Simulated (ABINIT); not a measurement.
## Geometry relaxation of MgTe (part 1 of 2)

The run: geometry relaxation of MgTe (Fm-3m, 2 atoms in the cell). Method and program: Kohn-Sham DFT of a periodic cell, LDA, HGH LDA, no spin polarisation (ABINIT 10.8.3).

The structure derives from a Materials Project entry.

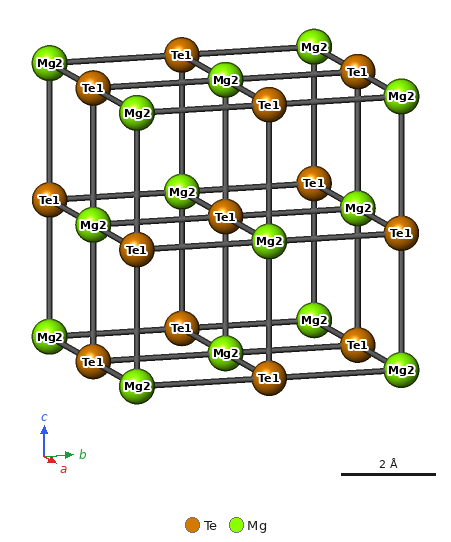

Figure 1. The starting structure (ball-and-stick view of the cell 4 times as large as that of the calculation, set on its symmetry axes, seen slightly off an axis; atoms are numbered from 1 in the order of the input). Near neighbours in the crystal (not all of them lie inside the picture): Te has 6 Mg at 2.97 Å; Mg has 6 Te at 2.97 Å.

## Input file
```
pp_dirpath "./"
pseudos "Te.hgh, Mg.hgh"

acell 3*1.0
rprim
     0.0000000000     5.6170128999     5.6170128999
     5.6170128999     0.0000000000     5.6170128999
     5.6170128999     5.6170128999     0.0000000000
ntypat 2
znucl 52 12
natom 2
typat 1 2
chkprim 0
chksymtnons 0
tolsym 1.0e-6
xred
            1/2            1/2            1/2
            0.0            0.0            0.0

ecut 18.0
ecutsm 0.5

kptopt 1
ngkpt 6 6 6
nshiftk 1
shiftk 0.0 0.0 0.0

ixc 7

nband 8
occopt 3
tsmear 0.05 eV

nstep 80
tolvrs 1.0e-12

iomode 3
prteig 0
prtebands 0
prtwf 0
prtden 0

ionmov 2
optcell 2
ntime 50
tolmxf 2.0e-5
dilatmx 1.08
```

Command:
```bash
abinit run.abi > log 2>&1
```

## Output
```
.Version 10.8.3 of ABINIT
 Symmetries : space group Fm -3 m (#225); Bravais cF (face-center cubic)
================================================================================
 Values of the parameters that define the memory need of the present run
     intxc =       0    ionmov =       2      iscf =       7    lmnmax =       6
     lnmax =       6     mgfft =      36  mpssoang =       3    mqgrid =    3001
     natom =       2  nloc_mem =       1    nspden =       1   nspinor =       1
    nsppol =       1      nsym =      48    n1xccc =       0    ntypat =       2
    occopt =       3   xclevel =       1
       mpw =        1640          nfft =       46656          nkpt =          16
================================================================================
================================================================================

--------------------------------------------------------------------------------
------------- Echo of variables that govern the present computation ------------
--------------------------------------------------------------------------------
 -outvars: echo values of preprocessed input variables --------
            acell      1.0000000000E+00  1.0000000000E+00  1.0000000000E+00 Bohr
              amu      1.27600000E+02  2.43050000E+01
          chkprim           0
      chksymtnons           0
          dilatmx      1.08000000E+00
             ecut      1.80000000E+01 Hartree
           ecutsm      5.00000000E-01 Hartree
           ionmov           2
              ixc           7
         kptrlatt        6    0    0      0    6    0      0    0    6
          kptrlen      4.76619349E+01
            natom           2
            nband           8
            ngfft          36      36      36
             nkpt          16
            nstep          80
             nsym          48
            ntime          50
           ntypat           2
           occopt           3
          optcell           2
           prtden           0
        prtebands           0
           prteig           0
            prtwf           0
            rprim      0.0000000000E+00  5.6170128999E+00  5.6170128999E+00
                       5.6170128999E+00  0.0000000000E+00  5.6170128999E+00
                       5.6170128999E+00  5.6170128999E+00  0.0000000000E+00
          spgroup         225
           tolmxf      2.00000000E-05
           tolsym      1.00000000E-06
           tolvrs      1.00000000E-12
           tsmear      1.83746611E-03 Hartree
            typat      1  2
           xangst      2.9723952180E+00  2.9723952180E+00  2.9723952180E+00
                       0.0000000000E+00  0.0000000000E+00  0.0000000000E+00
            xcart      5.6170128999E+00  5.6170128999E+00  5.6170128999E+00
                       0.0000000000E+00  0.0000000000E+00  0.0000000000E+00
             xred      5.0000000000E-01  5.0000000000E-01  5.0000000000E-01
                       0.0000000000E+00  0.0000000000E+00  0.0000000000E+00
            znucl       52.00000   12.00000

================================================================================

 chkinp: Checking input parameters for consistency.

================================================================================
== DATASET  1 ==================================================================

--- !DatasetInfo
iteration_state: {dtset: 1, }
dimensions: {natom: 2, nkpt: 16, mband: 8, nsppol: 1, nspinor: 1, nspden: 1, mpw: 1640, }
cutoff_energies: {ecut:  18.0, pawecutdg:  -1.0, }
electrons: {nelect:   8.00000000E+00, charge:   0.00000000E+00, occopt:   3.00000000E+00, tsmear:   1.83746611E-03, }
meta: {optdriver: 0, ionmov: 2, optcell: 2, iscf: 7, paral_kgb: 0, }
...

 Exchange-correlation functional for the present dataset will be:
  LDA: Perdew-Wang 92 LSD fit to Ceperley-Alder data - ixc=7
  J.P.Perdew and Y.Wang, PRB 45, 13244 (1992)

 Real(R)+Recip(G) space primitive vectors, cartesian coordinates (Bohr,Bohr^-1):
 R(1)=  0.0000000  5.6170129  5.6170129  G(1)= -0.0890153  0.0890153  0.0890153
 R(2)=  5.6170129  0.0000000  5.6170129  G(2)=  0.0890153 -0.0890153  0.0890153
 R(3)=  5.6170129  5.6170129  0.0000000  G(3)=  0.0890153  0.0890153 -0.0890153
 Unit cell volume ucvol=  3.5444288E+02 bohr^3
 Angles (23,13,12)=  6.00000000E+01  6.00000000E+01  6.00000000E+01 degrees

 getcut: wavevector=  0.0000  0.0000  0.0000  ngfft=  36  36  36
         ecut(hartree)=     20.995   => boxcut(ratio)=   2.19714

--- Pseudopotential description ------------------------------------------------
- pspini: atom type   1  psp file is ./Te.hgh
  52.00000   6.00000     10605                znucl, zion, pspdat
    3    1    2    0      2001   0.00000      pspcod,pspxc,lmax,lloc,mmax,r2well

 pspatm : COMMENT -
  the projectors are not normalized,
  so that the KB energies are not consistent with
  definition in PRB44, 8503 (1991).
  However, this does not influence the results obtained hereafter.

- pspini: atom type   2  psp file is ./Mg.hgh
  12.00000   2.00000     10605                znucl, zion, pspdat
    3    1    1    0      2001   0.00000      pspcod,pspxc,lmax,lloc,mmax,r2well

 pspatm : COMMENT -
  the projectors are not normalized,
  so that the KB energies are not consistent with
  definition in PRB44, 8503 (1991).
  However, this does not influence the results obtained hereafter.

   2.67334960E+02                                ecore*ucvol(ha*bohr**3)
--------------------------------------------------------------------------------

================================================================================

=== [ionmov= 2] Broyden-Fletcher-Goldfarb-Shanno method (forces)
================================================================================

--- Iteration: ( 1/50) Internal Cycle: (1/1)
--------------------------------------------------------------------------------

---SELF-CONSISTENT-FIELD CONVERGENCE--------------------------------------------

--- !BeginCycle
iteration_state: {dtset: 1, itime: 1, icycle: 1, }
solver: {iscf: 7, nstep: 80, nline: 4, wfoptalg: 0, }
tolerances: {tolvrs: 1.00E-12, }
...

     iter   Etot(hartree)      deltaE(h)  residm     vres2
 ETOT  1  -9.1980525827186    -9.198E+00 6.560E-02 1.057E+01
 ETOT  2  -9.2035632255698    -5.511E-03 2.407E-04 3.250E-01
 ETOT  3  -9.2035998382348    -3.661E-05 1.682E-04 2.373E-03
 ETOT  4  -9.2036001003174    -2.621E-07 8.784E-05 4.174E-05
 ETOT  5  -9.2036001050368    -4.719E-09 8.886E-05 3.533E-06
 ETOT  6  -9.2036001053150    -2.782E-10 4.951E-05 1.434E-07
 ETOT  7  -9.2036001053293    -1.431E-11 4.698E-05 3.583E-10
 ETOT  8  -9.2036001053293    -5.329E-15 2.493E-05 5.776E-12
 ETOT  9  -9.2036001053295    -2.345E-13 2.286E-05 2.527E-14

 At SCF step    9       vres2   =  2.53E-14 < tolvrs=  1.00E-12 =>converged.

 Cartesian components of stress tensor (hartree/bohr^3)
  sigma(1 1)=  7.68457788E-05  sigma(3 2)=  0.00000000E+00
  sigma(2 2)=  7.68457788E-05  sigma(3 1)=  0.00000000E+00
  sigma(3 3)=  7.68457788E-05  sigma(2 1)=  0.00000000E+00

--- !ResultsGS
iteration_state: {dtset: 1, itime: 1, icycle: 1, }
comment   : Summary of ground state results
lattice_vectors:
- [  0.0000000,   5.6170129,   5.6170129, ]
- [  5.6170129,   0.0000000,   5.6170129, ]
- [  5.6170129,   5.6170129,   0.0000000, ]
lattice_lengths: [   7.94366,    7.94366,    7.94366, ]
lattice_angles: [ 60.000,  60.000,  60.000, ] # degrees, (23, 13, 12)
lattice_volume:   3.5444288E+02
convergence: {deltae: -2.345E-13, res2:  2.527E-14, residm:  2.286E-05, diffor: null, }
etotal    :  -9.20360011E+00
entropy   :   0.00000000E+00
fermie    :   8.96651962E-02
cartesian_stress_tensor: # hartree/bohr^3
- [  7.68457788E-05,   0.00000000E+00,   0.00000000E+00, ]
- [  0.00000000E+00,   7.68457788E-05,   0.00000000E+00, ]
- [  0.00000000E+00,   0.00000000E+00,   7.68457788E-05, ]
pressure_GPa:  -2.2609E+00
xred      :
- [  5.0000E-01,   5.0000E-01,   5.0000E-01, Te]
- [  0.0000E+00,   0.0000E+00,   0.0000E+00, Mg]
cartesian_forces: # hartree/bohr
- [ -0.00000000E+00,  -0.00000000E+00,  -0.00000000E+00, ]
- [ -0.00000000E+00,  -0.00000000E+00,  -0.00000000E+00, ]
force_length_stats: {min:   0.00000000E+00, max:   0.00000000E+00, mean:   0.00000000E+00, }
...

 Integrated electronic density in atomic spheres:
 ------------------------------------------------
 Atom  Sphere_radius  Integrated_density
    1        2.00000          2.20732289
    2        2.00000          0.27898361

---OUTPUT-----------------------------------------------------------------------

 Cartesian coordinates (xcart) [bohr]
  5.61701289990000E+00  5.61701289990000E+00  5.61701289990000E+00
  0.00000000000000E+00  0.00000000000000E+00  0.00000000000000E+00
 Reduced coordinates (xred)
  5.00000000000000E-01  5.00000000000000E-01  5.00000000000000E-01
  0.00000000000000E+00  0.00000000000000E+00  0.00000000000000E+00
 Cartesian forces (fcart) [Ha/bohr]; max,rms= 0.00000E+00 0.00000E+00 (free atoms)
 -0.00000000000000E+00 -0.00000000000000E+00 -0.00000000000000E+00
 -0.00000000000000E+00 -0.00000000000000E+00 -0.00000000000000E+00
 Gradient of E wrt nuclear positions in reduced coordinates (gred)
  0.00000000000000E+00  0.00000000000000E+00  0.00000000000000E+00
  0.00000000000000E+00  0.00000000000000E+00  0.00000000000000E+00
 Scale of Primitive Cell (acell) [bohr]
  1.00000000000000E+00  1.00000000000000E+00  1.00000000000000E+00
 Real space primitive translations (rprimd) [bohr]
  0.00000000000000E+00  5.61701289990000E+00  5.61701289990000E+00
  5.61701289990000E+00  0.00000000000000E+00  5.61701289990000E+00
  5.61701289990000E+00  5.61701289990000E+00  0.00000000000000E+00
 Unitary Cell Volume (ucvol) [Bohr^3]=  3.54442882236006E+02
 Angles (23,13,12)= [degrees]
  6.00000000000000E+01  6.00000000000000E+01  6.00000000000000E+01
 Lengths [Bohr]
  7.94365582306321E+00  7.94365582306321E+00  7.94365582306321E+00
 Stress tensor in cartesian coordinates (strten) [Ha/bohr^3]
  7.68457787674319E-05  0.00000000000000E+00  0.00000000000000E+00
  0.00000000000000E+00  7.68457787674319E-05  0.00000000000000E+00
  0.00000000000000E+00  0.00000000000000E+00  7.68457787674328E-05
 Total energy (etotal) [Ha]= -9.20360010532952E+00

--- Iteration: ( 2/50) Internal Cycle: (1/1)
--------------------------------------------------------------------------------

---SELF-CONSISTENT-FIELD CONVERGENCE--------------------------------------------

--- !BeginCycle
iteration_state: {dtset: 1, itime: 2, icycle: 1, }
solver: {iscf: 7, nstep: 80, nline: 4, wfoptalg: 0, }
tolerances: {tolvrs: 1.00E-12, }
...

     iter   Etot(hartree)      deltaE(h)  residm     vres2
 ETOT  1  -9.2037702432430    -9.204E+00 3.454E-05 3.120E-02
 ETOT  2  -9.2037760112508    -5.768E-06 9.150E-06 3.480E-04
 ETOT  3  -9.2037760458035    -3.455E-08 3.112E-06 2.372E-05
 ETOT  4  -9.2037760481763    -2.373E-09 3.873E-06 2.085E-07
 ETOT  5  -9.2037760481907    -1.442E-11 1.200E-06 3.689E-09
 ETOT  6  -9.2037760481910    -3.162E-13 1.713E-06 4.211E-11
 ETOT  7  -9.2037760481909     1.030E-13 4.937E-07 1.010E-13

 At SCF step    7       vres2   =  1.01E-13 < tolvrs=  1.00E-12 =>converged.

 Cartesian components of stress tensor (hartree/bohr^3)
  sigma(1 1)=  6.69665858E-05  sigma(3 2)=  0.00000000E+00
  sigma(2 2)=  6.69665858E-05  sigma(3 1)=  0.00000000E+00
  sigma(3 3)=  6.69665858E-05  sigma(2 1)=  0.00000000E+00

--- !ResultsGS
iteration_state: {dtset: 1, itime: 2, icycle: 1, }
comment   : Summary of ground state results
lattice_vectors:
- [  0.0000000,   5.6040636,   5.6040636, ]
- [  5.6040636,   0.0000000,   5.6040636, ]
- [  5.6040636,   5.6040636,   0.0000000, ]
lattice_lengths: [   7.92534,    7.92534,    7.92534, ]
lattice_angles: [ 60.000,  60.000,  60.000, ] # degrees, (23, 13, 12)
lattice_volume:   3.5199716E+02
convergence: {deltae:  1.030E-13, res2:  1.010E-13, residm:  4.937E-07, diffor: null, }
etotal    :  -9.20377605E+00
entropy   :   0.00000000E+00
fermie    :   9.16217275E-02
cartesian_stress_tensor: # hartree/bohr^3
- [  6.69665858E-05,   0.00000000E+00,   0.00000000E+00, ]
- [  0.00000000E+00,   6.69665858E-05,   0.00000000E+00, ]
- [  0.00000000E+00,   0.00000000E+00,   6.69665858E-05, ]
pressure_GPa:  -1.9702E+00
xred      :
- [  5.0000E-01,   5.0000E-01,   5.0000E-01, Te]
- [  0.0000E+00,   0.0000E+00,   0.0000E+00, Mg]
cartesian_forces: # hartree/bohr
- [ -0.00000000E+00,  -0.00000000E+00,  -0.00000000E+00, ]
- [ -0.00000000E+00,  -0.00000000E+00,  -0.00000000E+00, ]
force_length_stats: {min:   0.00000000E+00, max:   0.00000000E+00, mean:   0.00000000E+00, }
...

 Integrated electronic density in atomic spheres:
 ------------------------------------------------
 Atom  Sphere_radius  Integrated_density
    1        2.00000          2.19367415
    2        2.00000          0.27850478

---OUTPUT-----------------------------------------------------------------------

 Cartesian coordinates (xcart) [bohr]
  5.60406358798082E+00  5.60406358798082E+00  5.60406358798082E+00
  0.00000000000000E+00  0.00000000000000E+00  0.00000000000000E+00
 Reduced coordinates (xred)
  5.00000000000000E-01  5.00000000000000E-01  5.00000000000000E-01
  0.00000000000000E+00  0.00000000000000E+00  0.00000000000000E+00
 Cartesian forces (fcart) [Ha/bohr]; max,rms= 0.00000E+00 0.00000E+00 (free atoms)
 -0.00000000000000E+00 -0.00000000000000E+00 -0.00000000000000E+00
 -0.00000000000000E+00 -0.00000000000000E+00 -0.00000000000000E+00
 Gradient of E wrt nuclear positions in reduced coordinates (gred)
  0.00000000000000E+00  0.00000000000000E+00  0.00000000000000E+00
  0.00000000000000E+00  0.00000000000000E+00  0.00000000000000E+00
 Scale of Primitive Cell (acell) [bohr]
  7.92534273052370E+00  7.92534273052370E+00  7.92534273052370E+00
 Real space primitive translations (rprimd) [bohr]
  0.00000000000000E+00  5.60406358798082E+00  5.60406358798082E+00
  5.60406358798082E+00  0.00000000000000E+00  5.60406358798082E+00
  5.60406358798082E+00  5.60406358798082E+00  0.00000000000000E+00
 Unitary Cell Volume (ucvol) [Bohr^3]=  3.51997159676981E+02
 Angles (23,13,12)= [degrees]
  6.00000000000000E+01  6.00000000000000E+01  6.00000000000000E+01
 Lengths [Bohr]
  7.92534273052370E+00  7.92534273052370E+00  7.92534273052370E+00
 Stress tensor in cartesian coordinates (strten) [Ha/bohr^3]
  6.69665857914344E-05  0.00000000000000E+00  0.00000000000000E+00
  0.00000000000000E+00  6.69665857914344E-05  0.00000000000000E+00
  0.00000000000000E+00  0.00000000000000E+00  6.69665857914352E-05
 Total energy (etotal) [Ha]= -9.20377604819094E+00

 Difference of energy with previous step (new-old):
           Absolute (Ha)=-1.75943E-04
           Relative     =-1.91166E-05

--- Iteration: ( 3/50) Internal Cycle: (1/1)
--------------------------------------------------------------------------------

---SELF-CONSISTENT-FIELD CONVERGENCE--------------------------------------------

--- !BeginCycle
iteration_state: {dtset: 1, itime: 3, icycle: 1, }
solver: {iscf: 7, nstep: 80, nline: 4, wfoptalg: 0, }
tolerances: {tolvrs: 1.00E-12, }
...

     iter   Etot(hartree)      deltaE(h)  residm     vres2
 ETOT  1  -9.2040762464108    -9.204E+00 4.363E-05 1.144E+00
 ETOT  2  -9.2042788553475    -2.026E-04 1.713E-06 1.369E-02
 ETOT  3  -9.2042801675267    -1.312E-06 5.172E-07 8.231E-04
 ETOT  4  -9.2042802442349    -7.671E-08 7.009E-08 8.223E-06
 ETOT  5  -9.2042802447931    -5.582E-10 1.072E-08 1.189E-07
 ETOT  6  -9.2042802448030    -9.948E-12 6.666E-09 1.127E-09
 ETOT  7  -9.2042802448030     4.619E-14 1.016E-09 2.087E-12
 ETOT  8  -9.2042802448030    -5.684E-14 1.323E-09 5.201E-15

 At SCF step    8       vres2   =  5.20E-15 < tolvrs=  1.00E-12 =>converged.

 Cartesian components of stress tensor (hartree/bohr^3)
  sigma(1 1)= -4.86104902E-06  sigma(3 2)=  0.00000000E+00
  sigma(2 2)= -4.86104902E-06  sigma(3 1)=  0.00000000E+00
  sigma(3 3)= -4.86104902E-06  sigma(2 1)=  0.00000000E+00
```

Run time: the LDA cell relaxation behind this (2 atoms in its input) took 23 s of wall time on one thread of Arm Neoverse V1. The host was shared, so the time is rough.
